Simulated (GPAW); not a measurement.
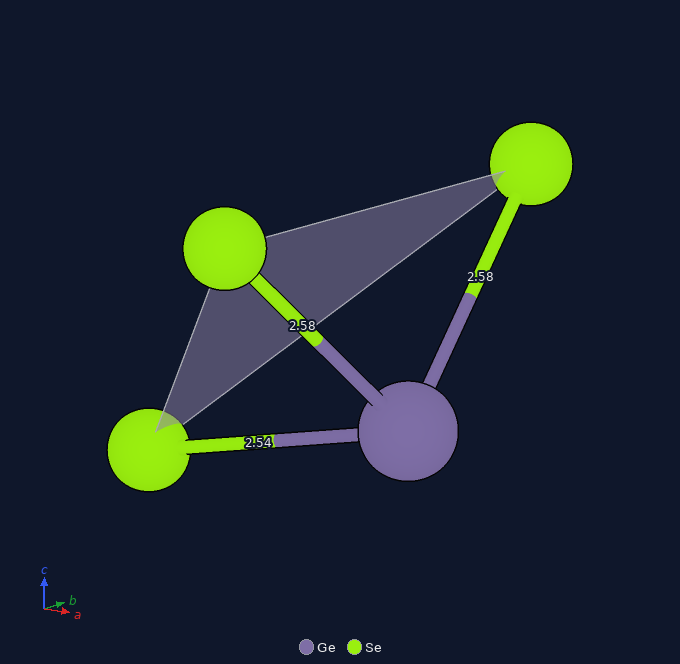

The GeSe3 unit about Ge in GeSe. Source: an entry of the Crystallography Open Database, as set up for an electronic-structure calculation.

GeSe, space group Pnma (No. 62), a = 10.790 Å, b = 3.820 Å, c = 4.380 Å, α = 90.00°, β = 90.00°, γ = 90.00°

| site | Wyckoff | x | y | z |
| --- | --- | --- | --- | --- |
| Se | 4c | 0.1480 | 0.2500 | 0.5030 |
| Ge | 4c | 0.8790 | 0.2500 | 0.1060 |

**Give the distortion indices.**

It is closest to the trigonal pyramid.

| measure | value |
| --- | --- |
| mean bond length | 2.567 Å |
| bond-length distortion index (Baur) | 0.008 |
| effective coordination number (Hoppe) | 2.99 |
| shape measure against the trigonal pyramid | 0.13 |
| shape measure against the trigonal plane | 10.02 |
| centre off the ligands' centroid by | 1.42 Å |

Run time: the PBE single point behind this (8 atoms in its input) took 3.3 min (wall time) on one thread of Intel Xeon Platinum 8488C (Sapphire Rapids). The host was shared with other jobs, which can slow a run.
